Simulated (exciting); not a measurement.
# Energy of Ir$_{2}$P along an even scaling of the cell

System: Ir$_{2}$P (Fm-3m, 3 atoms in the cell).
Method: Kohn-Sham DFT of a periodic cell, PBEsol, all-electron LAPW+lo, shipped species files, no spin polarisation (exciting sodium).

The 7 runs differ only in the geometry, by an even scaling of the cell at fixed fractional positions. The structure derives from an entry of the Crystallography Open Database.

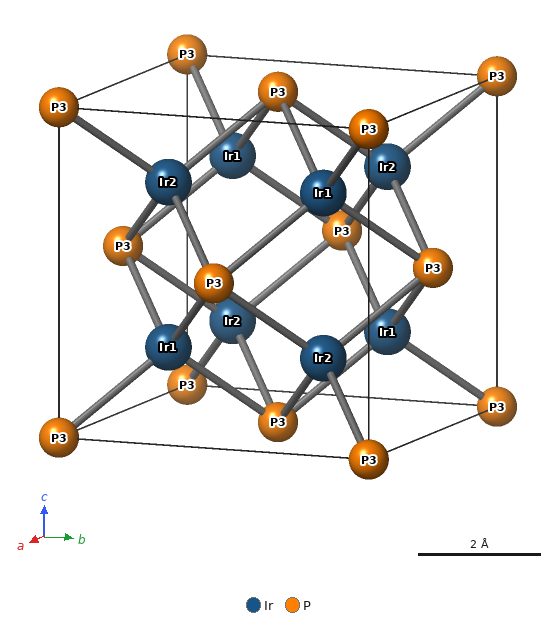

Figure 1. The structure of run 4 (ball-and-stick view of the cell 4 times as large as that of the calculation, set on its symmetry axes, seen slightly off an axis; atoms are numbered from 1 in the order of the input). An atom can appear more than once, as a periodic image.

**Input of run 4**
```
<input>
  <title>PIr2</title>
  <structure speciespath="./" tshift="false">
    <crystal scale="1">
      <basevect>0.000000000000 5.229817049902 5.229817049902</basevect>
      <basevect>5.229817049902 0.000000000000 5.229817049902</basevect>
      <basevect>5.229817049902 5.229817049902 0.000000000000</basevect>
    </crystal>
    <species speciesfile="Ir.xml" rmt="2.3">
      <atom coord="0.750000000000 0.750000000000 0.750000000000"/>
      <atom coord="0.250000000000 0.250000000000 0.250000000000"/>
    </species>
    <species speciesfile="P.xml" rmt="2">
      <atom coord="0.000000000000 0.000000000000 0.000000000000"/>
    </species>
  </structure>
  <groundstate do="fromscratch" ngridk="8 8 8" rgkmax="7.8" gmaxvr="14" lmaxapw="10" lmaxmat="10" lmaxvr="8" xctype="GGA_PBE_SOL" stype="Fermi Dirac" swidth="0.00183747" nempty="20" ValenceRelativity="iora*" epsengy="1e-05" epspot="1e-05" maxscl="60" tforce="true" outputlevel="normal"/>
</input>
```

Command:
```bash
OMP_NUM_THREADS=1 exciting_smp
```

Lattice vectors (Å) and fractional positions of run 4:
```
   0.000000    2.767500    2.767500
   2.767500    0.000000    2.767500
   2.767500    2.767500    0.000000
Ir  0.750000  0.750000  0.750000
Ir  0.250000  0.250000  0.250000
P   0.000000  0.000000  0.000000
```

Run 2 has the same physical settings and fractional positions; its lattice vectors (Å) are:
```
   0.000000    2.730097    2.730097
   2.730097    0.000000    2.730097
   2.730097    2.730097    0.000000
```

**Results, with one run withheld**

```tsv
run	volume per atom (Å³)	free energy per atom, from the lowest run given (meV)
1	13.283	54.60
2	13.566	?
3	13.848	4.86
4	14.131	0.00
5	14.414	5.00
6	14.696	18.77
7	14.979	40.80
```

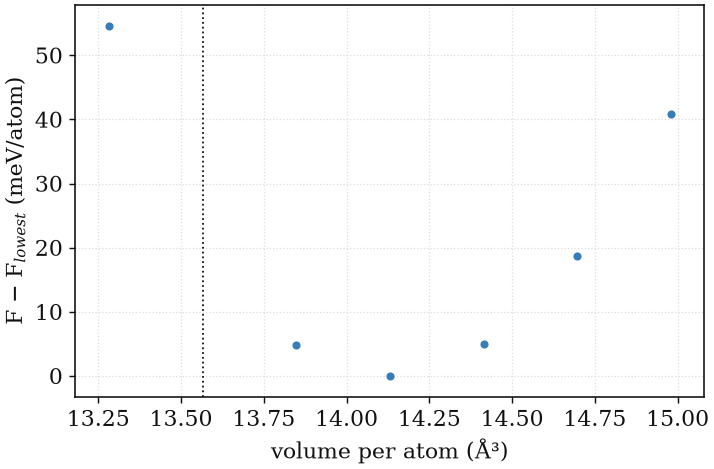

Figure 2. Free energy per atom of the runs given; the dotted line marks run 2.

Estimate the energy of run 2 from the others.

A cubic polynomial in V^(−2/3) (the Birch–Murnaghan form), fitted to the 6 runs given, misses them by at most 0.26 meV per atom. With x = V^(−2/3) − 0.17048 Å⁻², it reads F = 0.17095 − 1307.7 x + 9.901e+05 x² + 8.7475e+06 x³ (meV per atom). At run 2 it gives 22.61 meV per atom, and the run itself gives 22.39. The fit has its minimum at 14.125 Å³ per atom, where V d²F/dV² gives 297 GPa: the bulk modulus at this level, since symmetry fixes the shape and the positions.

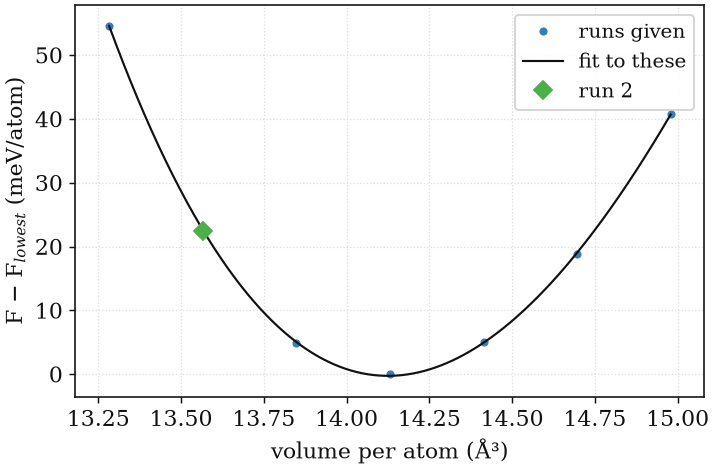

Figure 3. The fit and the withheld run.

**Some lines of the output (run 2)**
```
[...]
 Fermi energy                               :         0.51766633
 DOS at Fermi energy (states/Ha/cell)       :        14.22604221
 Absolute change in total energy   (target) :  0.428002E-03  ( 0.100000E-04)
 Total energy                               :    -36047.76988276
 Fermi energy                               :         0.51766634
 DOS at Fermi energy (states/Ha/cell)       :        14.22603776
 Absolute change in total energy   (target) :  0.862920E-04  ( 0.100000E-04)
 Total energy                               :    -36047.76987673
 DOS at Fermi energy (states/Ha/cell)       :        14.22603751
 Absolute change in total energy   (target) :  0.603435E-05  ( 0.100000E-04)
 Total energy                               :    -36047.76987631
 DOS at Fermi energy (states/Ha/cell)       :        14.22603741
 Absolute change in total energy   (target) :  0.415668E-06  ( 0.100000E-04)
 Total energy                               :    -36047.76987630
```

Notes: Spin–orbit coupling is left out, which matters for Ir.

Wall time of the runs with 3 atoms in the input: PBEsol equation of state (6 runs), 2 to 3 min each; PBEsol single point, 2.4 min. They ran on one thread of Intel Xeon Platinum 8259CL (Skylake/Cascade Lake). The times give a sense of scale, and aren't a controlled comparison. The hosts were shared with other jobs.
